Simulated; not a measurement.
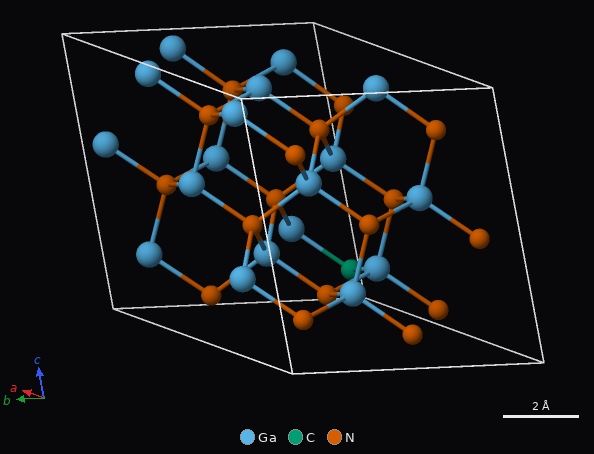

A ball-and-stick rendering, viewed from a general direction. The wireframe shows the simulation cell.

The formula is Ga18CN17. It is rhombohedral (trigonal R), space group R3m (No. 160). It has 36 atoms to the cell (18 Ga, 1 C, 17 N). The neighbours of C are four Ga in a tetrahedral arrangement at about 1.9 Å. The coordination shell of N holds four Ga in a tetrahedral arrangement at about 1.9 to 2.0 Å. With all contacts inside bonding distance counted, the coordination numbers are Ga 4. The bonds build a three-dimensional framework.

The initial geometry was a structure listed in the Materials Project, repeated into a supercell with a point defect put in. The atoms were relaxed in a fixed cell with the program, DFT PBE, scalar-relativistic, plane waves, PAW.

Run time: the PBE relaxation behind this (36 atoms in its input) took 54 s (wall time) on 4 threads of virtual AMD Turin (Zen 5), with a peak memory of 1.8 GiB. The host was shared, so the time is rough. The program was a development build.
